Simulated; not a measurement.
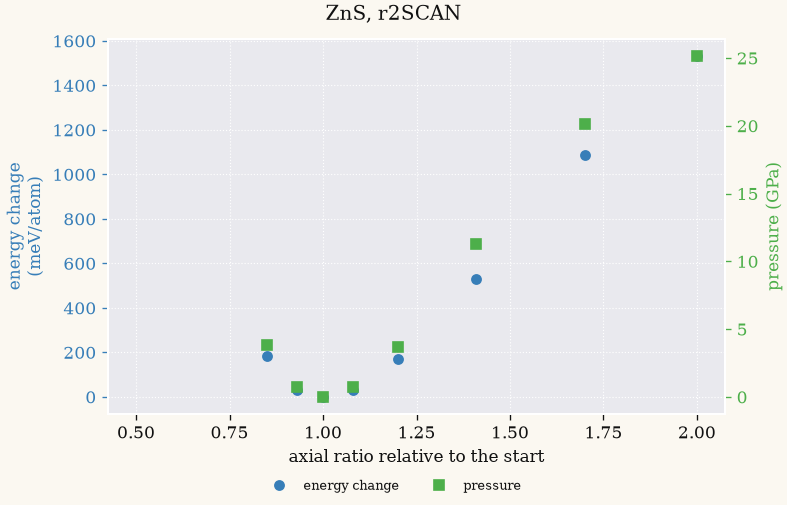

Plotted: energy change and pressure against relative axial ratio for ZnS, space group F-43m (No. 216).

The given structure:
```yaml
crystal:
  lattice:
    - [0.00000, 2.69451, 2.69451]
    - [2.69451, 0.00000, 2.69451]
    - [2.69451, 2.69451, 0.00000]
  atoms:
    - { symbol: Zn, position: [0.00000, 0.00000, 0.00000] }
    - { symbol: S, position: [0.75000, 0.75000, 0.75000] }
```

Computed with an electronic-structure code: deformation of a crystal at fixed volume, lengths along the axis scaled against those across it, fractional coordinates fixed, by plane-wave density functional theory with PAW datasets, free energies less that of the undisturbed cell, pressure positive in compression; scalar-relativistic. Level: r2SCAN, no spin polarisation.

wave cutoff 500 eV; k mesh 8×8×8; occupations Gaussian; smearing width 0.05 eV; k shift (0, 0, 0) (mesh steps); start relaxed; path trigonal; axis direction (0.5774, 0.5774, 0.5774) (Cartesian unit vector).

The points at relative axial ratio 0.50, 0.60 and 0.71 are left out of the plot. What values does the calculation give there?

```tsv
axial ratio relative to the start	energy change (meV/atom)	pressure (GPa)
0.50	5646	91.3
0.60	2543	46.3
0.71	965	19.0
```

Limits of the calculation: atoms far too close at some points of the scan; gap closes along the scan on a mesh chosen for the insulator.

Timing: 11 of the runs behind this (r2SCAN single point; inputs of 2 atoms) took 4 to 12 s of wall time each (median 8.3 s), on one thread of Intel Xeon at 2.7 GHz. Launch command: `dft run input.yaml --threads 1 --pin off --max-ram 2560MiB --backend cpu --events-out ev --progress --plain --runs-dir out`. The hosts were shared, so the times are rough. The program was a development build.
